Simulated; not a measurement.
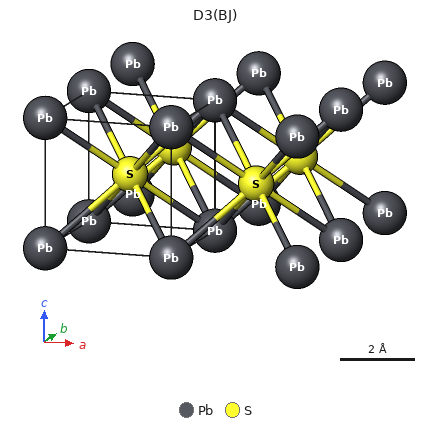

Crystalline PbS (set up in Pm-3m), relaxed (cell and atoms) with several dispersion corrections. The picture shows the result with D3(BJ). The picture is a ball-and-stick view of the cell of the calculation, repeated 2 × 2 × 1 with one cell outlined, seen slightly off an axis.

Computed with an electronic-structure code: r2SCAN, built-in PAW. Settings: plane-wave cutoff 500 eV; k-point mesh 7 × 7 × 7; occupations fermi-dirac; smearing width 0.05 eV; no spin polarisation; cell and atoms relaxed; force threshold 0.01 eV/Å.

| dispersion correction | volume (Å³/atom) | a (Å) |
| --- | --- | --- |
| D3(BJ) | 23.619 | 3.615 |
| D4 | 23.784 | 3.623 |
| none | ? | ? |
| D3(BJ)-ATM | 23.725 | 3.620 |
| rVV10 | 23.657 | 3.617 |

Q: Fill in the missing row.

A: With none the volume is the largest of the series, above D4 (23.784). The calculation gives 24.089 Å³/atom (a = 3.639 Å). In order of volume: D3(BJ) < rVV10 < D3(BJ)-ATM < D4 < none; the spread is 2.0 %.

Timing: 5 timed runs behind this (inputs of 2 atoms) took 5.8 to 8.8 s of wall time each (median 5.9 s), on 2 threads of Arm Neoverse V2. Among them: r2SCAN+D4 cell relaxation, 5.8 s; r2SCAN cell relaxation, 5.9 s. Each time covers all that its run computed. The hosts were shared with other jobs. The program was a development build.
